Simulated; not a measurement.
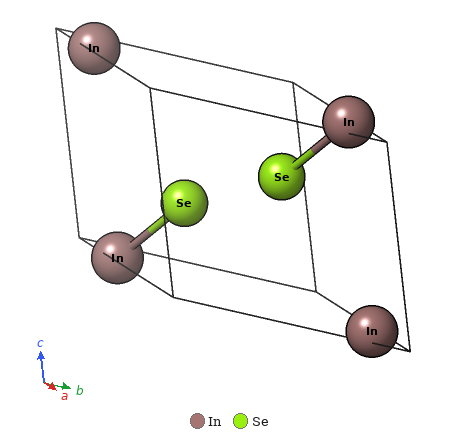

An orthographic ball-and-stick view of the structure, slightly off an axis. The frame is the simulation cell; atoms at its boundary are shown with their periodic copies.

This input was run:
```yaml
crystal:
  lattice:
    - [5.8791337507, -2.0549058466, 0.068143251]
    - [5.8791337507, 2.0549058466, 0.068143251]
    - [-1.683320267, 0.0, 4.3858737115]
  atoms:
    - { symbol: In, position: [0.1131988104, 0.1131988104, 0.9651314868] }
    - { symbol: In, position: [0.8868011896, 0.8868011896, 0.0348685132] }
    - { symbol: Se, position: [0.3425801077, 0.3425801077, 0.3509444884] }
    - { symbol: Se, position: [0.6574198923, 0.6574198923, 0.6490555116] }
kpoints:
  mp_grid: { grid: [4, 4, 4] }
hamiltonian:
  xc: pbe
scf:
  occupations: { method: fixed }
gw:
  n_empty_bands: 317
  ecut_chi: 120
  qp_bands: [v2, c2]
  qp_kpoints: band_edges
  screening: { model: contour_deformation }
```
Run as:
```sh
dft run input.yaml --threads 2 --pin off --max-ram 2211MiB --backend cpu --events-out ev --progress --plain --runs-dir out
```

The numbers come from an electronic-structure code, G0W0 on PBE, plane waves, PAW, using a cutoff energy of 420 eV, a 4×4×4 mesh of k-points, no spin polarisation.

**Classify it as metallic or gapped, with the value.**

A semiconductor with a GW gap of 1.80 eV on the k-mesh; by the Kohn–Sham levels that the GW step starts from, with a gap of 1.22 eV, indirect; the smallest direct gap is 1.26 eV.

The structure was taken from a structure listed in the Materials Project. Earlier steps of the study may have refined or changed the cell and positions. An electronic-structure calculation with the program was run on it.

The run behind this (4 atoms in its input) needed 13 min of wall time on 2 threads of Arm Neoverse V1, with a peak memory of 1 GiB. The host was shared, so the time is rough. The program was a development build.
